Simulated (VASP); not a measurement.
System: GaHO₂.

Input

```
from ase import Atoms
from ase.calculators.vasp import Vasp
from ase.dft.bandgap import bandgap

atoms = Atoms(
    ['Ga', 'Ga', 'O', 'O', 'O', 'O', 'H', 'H'],
    cell=[[2.96465307, 0.0, 0.0], [0.0, 4.33355558, 0.0], [0.0, 0.0, 4.90006945]],
    scaled_positions=[[0.0, 0.77524548, 0.00125106], [0.5, 0.22475452, 0.50125106], [0.5, 0.00880001, 0.85025605], [0.0, 0.99119999, 0.35025605], [0.5, 0.49504401, 0.14304534], [0.0, 0.50495599, 0.64304534], [0.0, 0.69493496, 0.51874755], [0.5, 0.30506504, 0.01874755]],
    pbc=True,
)
calc = Vasp(
    directory='calc',
    xc='pbe',
    pp='PBE',
    setups='gw',
    prec='Accurate',
    encut=550,
    ediff=1e-06,
    ismear=0,
    sigma=0.02,
    lreal=False,
    lasph=True,
    nelm=100,
    algo='Normal',
    isif=2,
    lwave=False,
    lcharg=True,
    lelf=True,
    lvhar=True,
    kpts=[9, 6, 6],
    gamma=True,
    nbands=36,
)
atoms.calc = calc

print('energy (eV):', atoms.get_potential_energy())
print('free energy (eV):', atoms.get_potential_energy(force_consistent=True))
print('forces (eV/A):')
print(atoms.get_forces())
print('stress (eV/A^3, Voigt):', atoms.get_stress())
print('Fermi level (eV):', calc.get_fermi_level())
gap, top, bottom = bandgap(calc)
print('band gap (eV):', gap, 'from (spin, k, band)', top, 'to', bottom)
```

Run with:

```sh
python run.py
```

Below, planes, directions and counts refer to the conventional cell (a = 2.96 Å, b = 4.33 Å, c = 4.90 Å, α = 90.00°, β = 90.00°, γ = 90.00°).

Space group Pmn2₁; a cell that goes back to a database of computed crystals (as listed there, or changed since), not necessarily the ambient phase; computed pressure about 7 GPa in this cell.

Computed with Kohn-Sham DFT of a periodic cell, PBE, VASP PAW PBE potentials, gw, light in VASP 6.6.1.

### What will maps of the valence pseudo-density and electron localisation function show?

O–H (1.02 Å): the density is about 3.4 e/Å³ at the midpoint; the ELF climbs to about 0.95 towards the hydrogen, as it does in any bond to H; a covalent bond by its length.
Ga–O (1.95 Å): ρ is about 0.66 e/Å³ halfway; the ELF peaks at about 0.85 in the valence shell of O, 0.6 Å from its nucleus, and is about 0.30 at the midpoint; no shared electron pair shows on this line.
Ga–O (2.11 Å): ρ is about 0.45 e/Å³ halfway; the ELF peaks at about 0.85 in the valence shell of O, 0.6 Å from its nucleus, and is about 0.25 at the midpoint: no localised pair shows between them.

### Does the calculation make it a metal, or give it a gap?

It is gapped, with a Kohn–Sham gap of 3.4 eV at the computed k-points (the band edges may lie off the mesh, which would make the gap smaller).

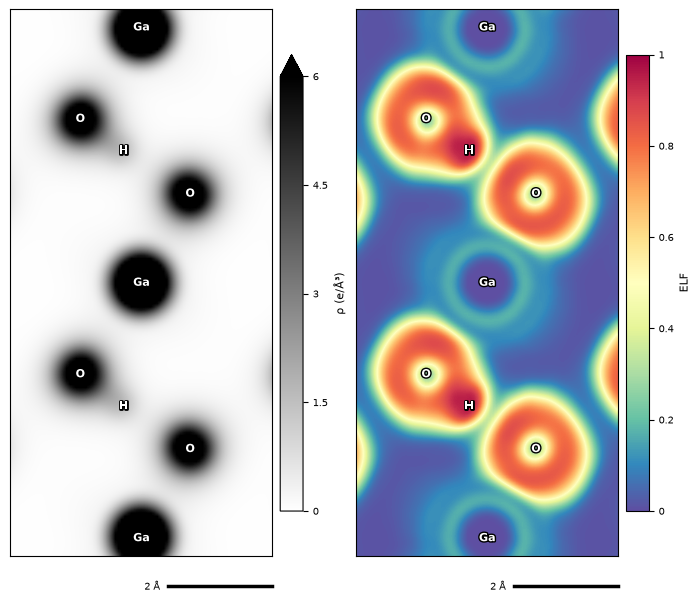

Computed valence pseudo-density and electron localisation function on the (100) plane of the conventional cell, in this order. 

The density is the valence pseudo-density of a PAW calculation; it isn't the true density close to the nuclei.

Run time: the PBE single point behind this (8 atoms in its input) took 5.4 min of wall time on one MPI rank of AMD EPYC 7R43 (Zen 3). The host was shared with other jobs.
